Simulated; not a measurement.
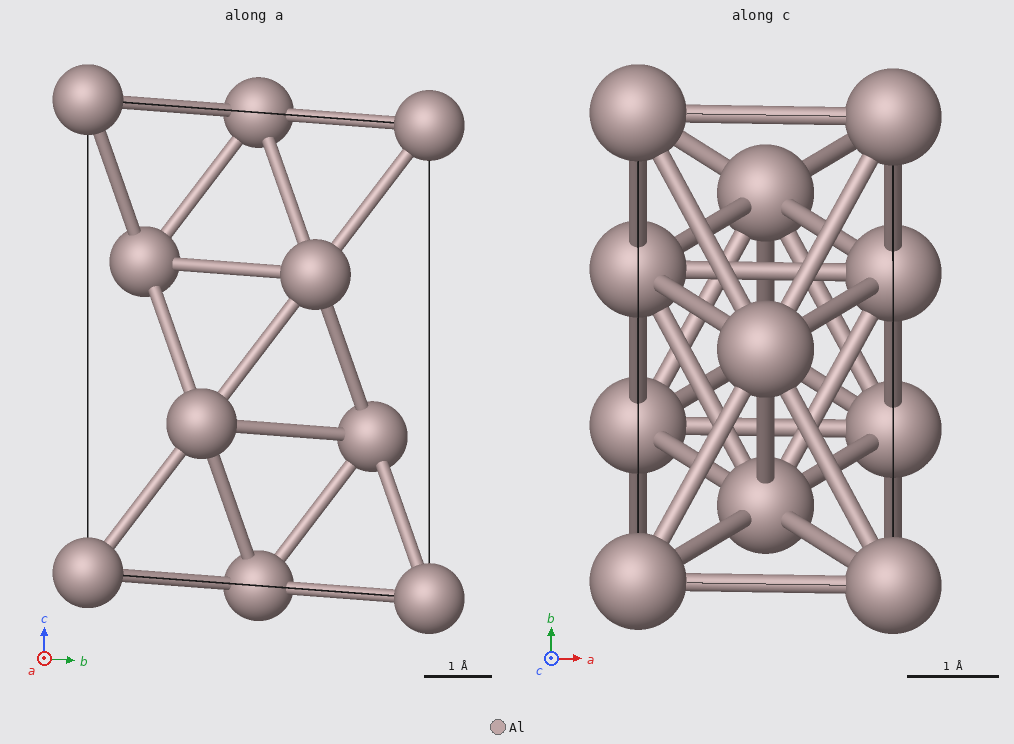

We look at a ball-and-stick model of the crystal along the a axis and along the c axis. The unit cell is outlined; an atom on or near a face, edge or corner is repeated at each equivalent position.

Al, a = 2.81 Å, b = 5.17 Å, c = 7.16 Å, α = 94.27°, β = 93.72°, γ = 90.64°.

All computed values are from the program, DFT PBE, scalar-relativistic, plane waves, PAW. Settings: plane waves up to 420 eV, k-points about 0.22 Å⁻¹ apart, Gaussian smearing of 0.1 eV, no spin polarisation.

> Is the electronic structure metallic or gapped?

No gap: in this calculation bands cross the Fermi level.

> Would the cell expand or shrink if it could?

The computed pressure is -2.7 GPa (stretched: it would shrink). The stress isn't hydrostatic: its largest component is 4.3 GPa in size.

Provenance: a structure based on an entry of the Crystallography Open Database. The cell was then strained or its atoms displaced on purpose. It went into a calculation with the program.

The PBE single point behind this (6 atoms in its input) needed 6.7 s (wall time) on 4 threads of Intel Xeon Platinum 8259CL (Skylake/Cascade Lake), with a peak memory of 0.64 GiB. The host was shared, so the time is rough. The program was a development build.
